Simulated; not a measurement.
## A series of single points on TaN

System: TaN (I4mm, 2 atoms in the cell).
Method: DFT PBE, scalar-relativistic, plane waves, PAW, no spin polarisation.

The 7 runs differ only in the geometry, by a shift of atoms along one path in a fixed cell. The shift s is measured from run 4: N2 moves along the Cartesian direction (0.00, 0.00, −1.00). The structure derives from an entry of the Crystallography Open Database.

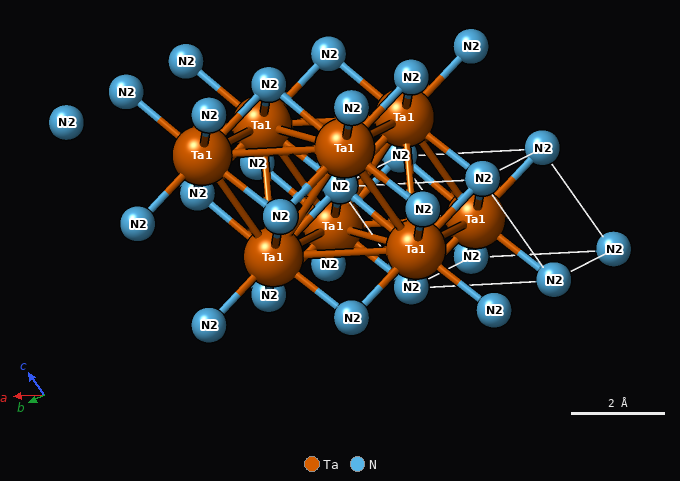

Figure 1. The structure of run 4 (ball-and-stick view of the cell of the calculation, repeated 2 × 2 × 2, seen at an oblique angle; atoms are numbered from 1 in the order of the input). An atom can appear more than once, as a periodic image.

### Input of run 4
```yaml
crystal:
  lattice:
    - [0.0, 2.179, 2.179]
    - [2.179, 0.0, 2.179]
    - [2.179, 2.179, 0.0]
  atoms:
    - { symbol: Ta, position: [0.5, 0.5, 0.5] }
    - { symbol: "N", position: [-0.0086048646, -0.0086048646, 0.0086048646] }
basis:
  ecutwfc: 420
kpoints:
  mp_grid: { grid: [18, 18, 18] }
hamiltonian:
  xc: pbe
scf:
  occupations: { method: gaussian, width: 0.15 }
output:
  forces: true
  stress: true
  eigenvalues: true
```

Command:
```bash
dft run input.yaml --threads 1 --pin off --max-ram 2560MiB --backend cpu --events-out ev --progress --plain --runs-dir out
```

Run 3 differs from it as follows:
```diff
-    - { symbol: "N", position: [-0.0086048646, -0.0086048646, 0.0086048646] }
+    - { symbol: "N", position: [-0.0057365764, -0.0057365764, 0.0057365764] }
```

### Results, with one run withheld

| run | shift s of N2 (Å) | free energy per atom, from the lowest run given (meV) | pressure (GPa) | force along the path (eV/Å) |
| --- | --- | --- | --- | --- |
| 1 | −0.1375 | 23.16 | 16.38 | 0.978 |
| 2 | −0.0250 | 0.00 | 14.59 | −0.113 |
| 3 | −0.0125 | ? | ? | ? |
| 4 | 0.0000 | 2.84 | 14.82 | −0.342 |
| 5 | 0.0250 | 8.60 | 15.27 | −0.583 |
| 6 | 0.0375 | 12.63 | 15.58 | −0.709 |
| 7 | 0.0500 | 17.47 | 15.95 | −0.841 |

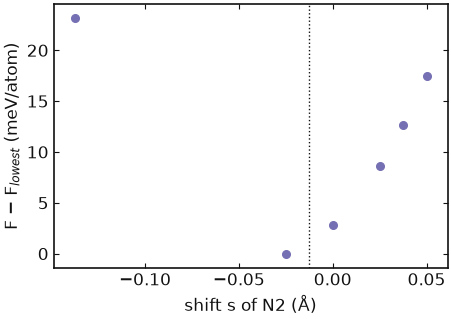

Figure 2. Free energy per atom of the runs given; the dotted line marks run 3.

Estimate the energy of run 3 from the others.

A cubic polynomial in the coordinate, fitted to the 6 runs given, misses them by at most 0.03 meV per atom. With x = s + 0.0083, it reads F = 1.553 + 131.93 x + 2384.7 x² + 535.64 x³ (meV per atom). At run 3 it gives 1.04 meV per atom, and the run itself gives 1.06. The slope of the fit gives a force −dF/ds of −0.224 eV/Å along the path (summed over the atoms that move), and the printed forces give −0.227 eV/Å. The fit has its minimum at s = −0.0362 Å.

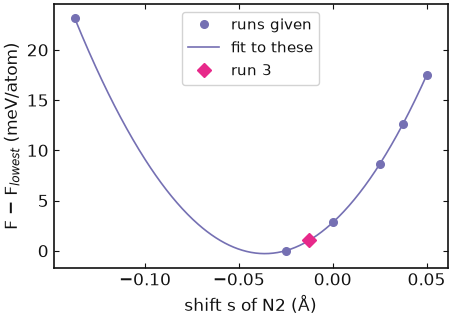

Figure 3. The fit and the withheld run.

### Output, shortened to warnings, some set-up lines, iterations and results (run 3)
```
Basis set: ecut = 420 eV, 411 PW (Γ), exchange–correlation on 48×48×48 points (8 copies of the dense FFT grid, shifted against one another)
Symmetry: 8 space group operations
k-points: 480 of 5832 (time reversal used)
Initial density: superposition of atomic densities (neutral atoms: chi_scale 0, normalization atom), corrected by the library's trained network
[...]
SCF iter   1: F=—  HF=-10317.883350 eV  |F-HF|=—  |Δ(HF+E_count)|=         —  Δρ=2.25e-3  dr2=8.65e-4  ethr=1.77e-3  ⟨swp⟩=5.3  Hψ=72744  notcnv=0  defer=142
SCF iter   2: F=—  HF=-10317.882975 eV  |F-HF|=—  |Δ(HF+E_count)|=   3.75e-4  Δρ=1.40e-3  dr2=3.78e-4  ethr=4.81e-6  ⟨swp⟩=1.9  Hψ=13223  notcnv=0  defer=142
SCF iter   3: F=—  HF=-10317.883019 eV  |F-HF|=—  |Δ(HF+E_count)|=   4.45e-5  Δρ=3.26e-4  dr2=1.55e-5  ethr=2.10e-6  ⟨swp⟩=2.2  Hψ=9265  notcnv=0  defer=142
SCF iter   4: F=—  HF=-10317.883013 eV  |F-HF|=—  |Δ(HF+E_count)|=   6.18e-6  Δρ=1.14e-4  dr2=1.54e-6  ethr=8.59e-8  ⟨swp⟩=1.4  Hψ=7907  notcnv=0  defer=142
SCF iter   5: F=-10317.883013 eV  HF=-10317.883013 eV  |F-HF|=4.88e-8  |Δ(HF+E_count)|=   3.00e-7  Δρ=1.81e-5  dr2=6.25e-8  ethr=8.54e-9  ⟨swp⟩=2.5  Hψ=9959  notcnv=0  …
SCF iter   6: F=-10317.883013 eV  HF=-10317.883013 eV  |F-HF|=1.98e-9  |Δ(HF+E_count)|=   2.26e-8  Δρ=5.32e-6  dr2=3.20e-9  ethr=3.47e-10  ⟨swp⟩=5.8  Hψ=34447  notcnv=0
SCF 1 converged in 6 iterations: F = -10317.883013 eV  dr2 = 3.20e-9
SCF converged after 6 iterations
Free energy (F): -10317.883013 eV
Harris-Foulkes:  -10317.883013 eV  (|F-HF|=1.98e-9)
Internal energy: -10317.873561 eV  (E = F + TS)
E sigma→0 (E₀):  -10317.878287 eV
Entropy (-TS):   -0.009452 eV (-4.726 meV/atom)
Fermi energy:    22.364336 eV
--- Per-component energies (eV) ---
  E_band       = -33.632940
  E_kinetic    = 503.561331
  E_local      = -564.834869  (includes V_loc(G=0)·N_el)
  E_nonlocal   = 60.450895
  E_hartree    = 192.014869
  E_xc         = -280.882830
  E_vxc        = -283.655396  (∫ρ·V_xc dr)
  E_paw        = -8524.721891  (= ΣΔE_a)
  E_vpaw       = -133.185103  (= ΣTr[D̂ρ^β])
  E_aug_tail   = 0.000245  (compensation charges beyond the density's cutoff)
  E_ewald      = -1703.461312
  E_smearing   = -0.009452  (= −TS)
  E_closure    = -0.000000  (closes the sum)
  Σ components = -10317.883013   (vs F -10317.883013, Δ=0.00e0)
--- Forces (eV/Å), atoms counted from 1 ---
  atom   1  Ta    -0.00000000     0.00000000    -0.22652221
  atom   2  N      0.00000000     0.00000000     0.22652248
  max |Σ_I F_I| component: 2.71e-7 eV/Å
--- Stress (GPa, compression-positive) ---
       14.560324       0.000000       0.000000
        0.000000      14.560324       0.000000
        0.000000       0.000000      14.906027
  P = ⅓ Tr σ = 14.6756 GPa (146.756 kbar)
```

Notes: Spin–orbit coupling is left out, which matters for Ta.

Timing: 7 timed runs behind this (PBE single point; inputs of 2 atoms) took 5.2 to 7.9 s of wall time each (median 7.8 s), on one thread of Intel Xeon 6975P-C (Granite Rapids). The hosts were shared with other jobs. The program was a development build.
